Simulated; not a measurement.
Consider Ba₂CuTeO₆.

The calculation's input:

```
crystal:
  lattice:
    - [-2.811707823, 2.811707823, 4.502852491]
    - [2.811707823, -2.811707823, 4.502852491]
    - [2.811707823, 2.811707823, -4.502852491]
  atoms:
    - { symbol: Ba, position: [0.75, 0.25, 0.5] }
    - { symbol: Ba, position: [0.25, 0.75, 0.5] }
    - { symbol: Cu, position: [0.0, 0.0, 0.0], spin: 0.68 }
    - { symbol: Te, position: [0.5, 0.5, 0.0] }
    - { symbol: O, position: [0.2174711863, 0.2879621593, 0.5054333456] }
    - { symbol: O, position: [0.2879621593, 0.7825288137, 0.070490973] }
    - { symbol: O, position: [0.7825288137, 0.7120378407, 0.4945666544] }
    - { symbol: O, position: [0.7120378407, 0.2174711863, 0.929509027] }
    - { symbol: O, position: [0.2849967156, 0.2849967156, 0.0] }
    - { symbol: O, position: [0.7150032844, 0.7150032844, 0.0] }
basis:
  ecutwfc: 420
kpoints:
  mp_grid: { grid: [10, 10, 10] }
hamiltonian:
  xc: pbe
  hubbard: { sites: [{ species: Cu, l: d, u_eff: 4.0 }] }
scf:
  occupations: { method: gaussian, width: 0.02 }
output:
  forces: true
  stress: true
  eigenvalues: true
  populations: true
  write_density: true
  write_potential: true
  elf: true
  volumetric_format: npy
magnetization:
  spin_polarized: true
relax:
  adjacent_minimum: "off"
  f_tol: 0.005
  max_steps: 80
  cell: { stress_tol: 0.05 }
```

Run with:

```sh
dft run input.yaml --threads 2 --pin off --max-ram 5120MiB --backend cpu --events-out ev --progress --plain --runs-dir out
```

Below, planes, directions and counts refer to the conventional cell (a = 5.62 Å, b = 5.62 Å, c = 9.02 Å, α = 90.00°, β = 90.00°, γ = 90.00°).

The fields are those of the relaxed geometry.

Space group I4/m; Hubbard U of 4 eV on Cu d only; spin-polarised.

Computed with DFT PBE+U, scalar-relativistic, plane waves, PAW.

Predict the valence pseudo-density, electron localisation function and spin density between the atoms.

Te–O (1.94 Å): ρ at the midpoint is about 0.95 e/Å³; the ELF peaks at about 0.75 in the valence shell of O, 0.6 Å from its nucleus, and is about 0.45 at the midpoint.
Ba–O (2.83 Å): ρ is about 0.19 e/Å³ halfway; the ELF is about 0.10 at the midpoint; an ionic contact with no shared pair.
The spin density sits on Cu: +0.6 μB (×2) in one cell of 20 atoms, with smaller moments on O (up to +0.07 μB): parallel moments, as they must be, since the calculation's own cell holds one magnetic site. The cell of the calculation (10 atoms) carries 1.0 μB of net spin moment.

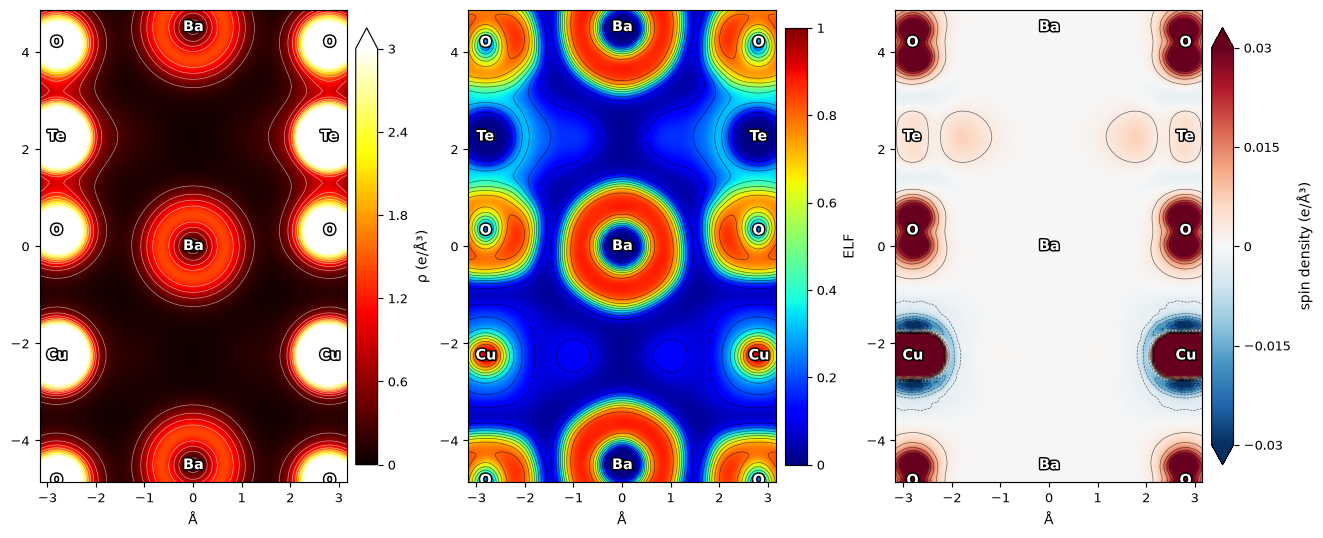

Computed valence pseudo-density, electron localisation function and spin density on the (100) plane of the conventional cell, in this order. 

Core electrons are frozen (PAW), and the valence fields are smoothed inside the atomic spheres.

Time and hardware: the PBE+U cell relaxation behind this (10 atoms in its input) took 7.7 min of wall time on 2 threads of Arm Neoverse V1, with a peak memory of 2.2 GiB. The host was shared, and the program was a development build.
